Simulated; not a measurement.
**Energy of Al$_{2}$O$_{3}$ along a shift of atoms along one path**

System: Al$_{2}$O$_{3}$ (5 atoms in the cell).
Method: DFT PBEsol, scalar-relativistic, plane waves, PAW, no spin polarisation.

The 5 runs differ only in the geometry, by a shift of atoms along one path in a fixed cell. The shift s is measured from run 3: O4 moves along the Cartesian direction (0.00, 0.00, 1.00), and O3 and O5 with it in fixed proportion. The structure derives from a Materials Project entry.

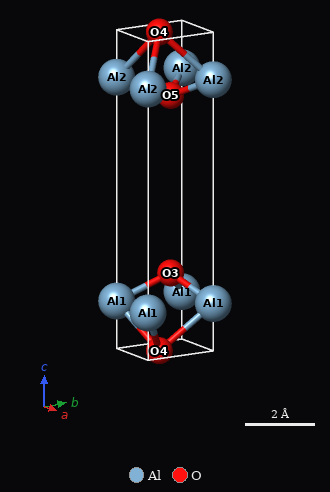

Figure 1. The structure of run 3 (ball-and-stick view of the cell of the calculation, seen slightly off an axis; atoms are numbered from 1 in the order of the input).

### Input of run 3
```yaml
crystal:
  lattice:
    - [2.8623092274, 0.0, 0.0]
    - [-1.4311546137, 2.4788325044, 0.0]
    - [0.0, 0.0, 9.319616091]
  atoms:
    - { symbol: Al, position: [0.0, 0.0, 0.148764454] }
    - { symbol: Al, position: [0.0, 0.0, 0.851235546] }
    - { symbol: O, position: [0.3333333333, 0.6666666667, 0.2296274111] }
    - { symbol: O, position: [0.6666666667, 0.3333333333, 0.0080475418] }
    - { symbol: O, position: [0.3333333333, 0.6666666667, 0.7864676725] }
basis:
  ecutwfc: 420
kpoints:
  mp_grid: { grid: [12, 12, 4] }
hamiltonian:
  xc: pbesol
scf:
  occupations: { method: gaussian, width: 0.05 }
output:
  forces: true
  stress: true
  eigenvalues: true
```

Command:
```bash
dft run input.yaml --threads 1 --pin off --max-ram 2560MiB --backend cpu --events-out ev --progress --plain --runs-dir out
```

Lattice vectors (Å) and fractional positions of run 3:
```
   2.862309    0.000000    0.000000
  -1.431155    2.478833    0.000000
   0.000000    0.000000    9.319616
Al  0.000000  0.000000  0.148764
Al  0.000000  0.000000  0.851236
O   0.333333  0.666667  0.229627
O   0.666667  0.333333  0.008048
O   0.333333  0.666667  0.786468
```

Run 2 differs from it as follows:
```diff
-    - { symbol: O, position: [0.3333333333, 0.6666666667, 0.2296274111] }
-    - { symbol: O, position: [0.6666666667, 0.3333333333, 0.0080475418] }
-    - { symbol: O, position: [0.3333333333, 0.6666666667, 0.7864676725] }
+    - { symbol: O, position: [0.3333333333, 0.6666666667, 0.2256036402] }
+    - { symbol: O, position: [0.6666666667, 0.3333333333, 0.0040237709] }
+    - { symbol: O, position: [0.3333333333, 0.6666666667, 0.7824439016] }
```

### Results, with one run withheld

| run | shift s of O4 (Å) | free energy per atom, from the lowest run given (meV) | pressure (GPa) | gap on the mesh (eV) | force along the path (eV/Å) |
| --- | --- | --- | --- | --- | --- |
| 1 | −0.2250 | 62.37 | 1.03 | 3.62 | 5.498 |
| 2 | −0.0375 | ? | ? | ? | ? |
| 3 | 0.0000 | 0.00 | 0.25 | 4.50 | −2.794 |
| 4 | 0.0375 | 26.11 | 0.58 | 4.10 | −4.164 |
| 5 | 0.1125 | 108.46 | 1.61 | 2.94 | −6.785 |

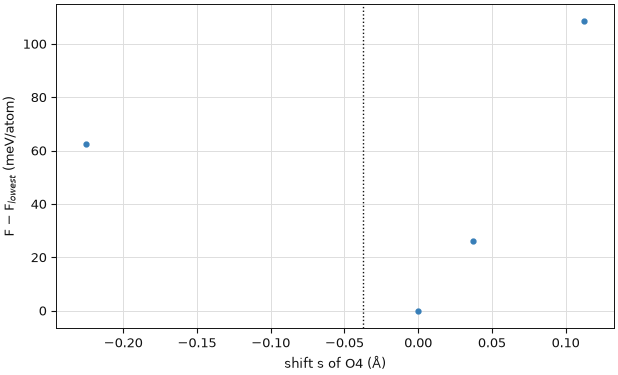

Figure 2. Free energy per atom of the runs given; the dotted line marks run 2.

Estimate the energy of run 2 from the others.

A quadratic polynomial in the coordinate, fitted to the 4 runs given, misses them by at most 0.18 meV per atom. With x = s + 0.0187, it reads F = −8.8605 + 412.6 x + 3673.5 x² (meV per atom). At run 2 it gives −15.32 meV per atom, and the run itself gives −15.75. The slope of the fit gives a force −dF/ds of −1.372 eV/Å along the path (summed over the atoms that move), and the printed forces give −1.403 eV/Å. The fit has its minimum at s = −0.0749 Å. The gap on the mesh lies between 2.94 eV (run 5) and 4.82 eV (run 2); run 2 has 4.82 eV. These are gaps of this functional on this mesh, which can miss the band edges; they aren't the measured gap.

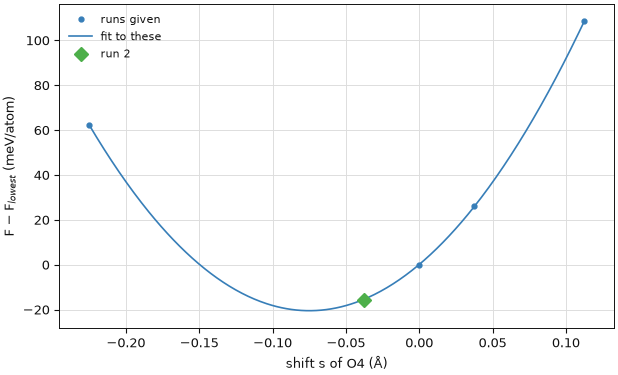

Figure 3. The fit and the withheld run.

### Output, shortened to warnings, some set-up lines, iterations and results (run 2)
```
Basis set: ecut = 420 eV, 1291 PW (Γ), exchange–correlation on 40×40×128 points (8 copies of the dense FFT grid, shifted against one another)
Symmetry: 6 space group operations
k-points: 69 of 576 (time reversal used)
Initial density: superposition of atomic densities (neutral atoms: chi_scale 0, normalization atom), corrected by the library's trained network
[...]
SCF iter   1: F=—  HF=-2738.258784 eV  |F-HF|=—  |Δ(HF+E_count)|=         —  Δρ=1.28e-2  dr2=9.46e-2  ethr=1.77e-3  ⟨swp⟩=8.3  Hψ=8458  notcnv=0
SCF iter   2: F=—  HF=-2738.236292 eV  |F-HF|=—  |Δ(HF+E_count)|=   2.25e-2  Δρ=6.06e-3  dr2=1.75e-2  ethr=3.94e-4  ⟨swp⟩=3.2  Hψ=2906  notcnv=0  defer=69
SCF iter   3: F=—  HF=-2738.232216 eV  |F-HF|=—  |Δ(HF+E_count)|=   4.08e-3  Δρ=1.06e-3  dr2=7.33e-4  ethr=7.31e-5  ⟨swp⟩=2.4  Hψ=2135  notcnv=0
SCF iter   4: F=—  HF=-2738.233134 eV  |F-HF|=—  |Δ(HF+E_count)|=   9.19e-4  Δρ=6.00e-4  dr2=1.96e-4  ethr=3.05e-6  ⟨swp⟩=3.7  Hψ=2757  notcnv=0
SCF iter   5: F=—  HF=-2738.233199 eV  |F-HF|=—  |Δ(HF+E_count)|=   6.50e-5  Δρ=1.71e-4  dr2=1.04e-5  ethr=8.15e-7  ⟨swp⟩=2.6  Hψ=1967  notcnv=0
SCF iter   6: F=—  HF=-2738.233210 eV  |F-HF|=—  |Δ(HF+E_count)|=   1.02e-5  Δρ=4.52e-5  dr2=8.43e-7  ethr=4.32e-8  ⟨swp⟩=2.8  Hψ=2330  notcnv=0
SCF iter   7: F=-2738.233210 eV  HF=-2738.233210 eV  |F-HF|=2.99e-8  |Δ(HF+E_count)|=   3.50e-9  Δρ=1.41e-5  dr2=8.81e-8  ethr=4.17e-10  ⟨swp⟩=8.9  Hψ=6570  notcnv=0
SCF 1 converged in 7 iterations: F = -2738.233210 eV  dr2 = 8.81e-8
SCF converged after 7 iterations
Free energy (F): -2738.233210 eV
Harris-Foulkes:  -2738.233210 eV  (|F-HF|=2.99e-8)
Internal energy: -2738.233210 eV  (E = F + TS)
E sigma→0 (E₀):  -2738.233210 eV
Fermi energy:    4.413534 eV
--- Per-component energies (eV) ---
  E_band       = -102.007855
  E_kinetic    = 585.544611
  E_local      = -2622.606666  (includes V_loc(G=0)·N_el)
  E_nonlocal   = 163.823184
  E_hartree    = 1115.956742
  E_xc         = -301.727477
  E_vxc        = -344.557087  (∫ρ·V_xc dr)
  E_paw        = -1368.094266  (= ΣΔE_a)
  E_vpaw       = -116.137647  (= ΣTr[D̂ρ^β])
  E_aug_tail   = 0.007562  (compensation charges beyond the density's cutoff)
  E_ewald      = -311.281041
  E_core_change = 0.144142  (= ΣΔE_core)
  E_smearing   = -0.000000  (= −TS)
  E_closure    = 0.000000  (closes the sum)
  Σ components = -2738.233210   (vs F -2738.233210, Δ=0.00e0)
--- Forces (eV/Å), atoms counted from 1 ---
  atom   1  Al    -0.00000000    -0.00000000     0.71869976
  atom   2  Al    -0.00000000    -0.00000000     0.68408133
  atom   3  O      0.00000000     0.00000000    -0.47191918
  atom   4  O     -0.00000000    -0.00000000    -0.46371578
  atom   5  O      0.00000000     0.00000000    -0.46714418
  max |Σ_I F_I| component: 1.94e-6 eV/Å
--- Stress (GPa, compression-positive) ---
        0.126470      -0.000000       0.000000
       -0.000000       0.126470       0.000000
        0.000000       0.000000      -0.097103
  P = ⅓ Tr σ = 0.0519 GPa (0.519 kbar)
```

Timing: 5 timed runs behind this (PBEsol single point; inputs of 5 atoms) needed 7.6 to 8.2 s of wall time each (median 7.7 s), on one thread of Intel Xeon Platinum 8259CL (Skylake/Cascade Lake). The hosts were shared with other jobs. The program was a development build.
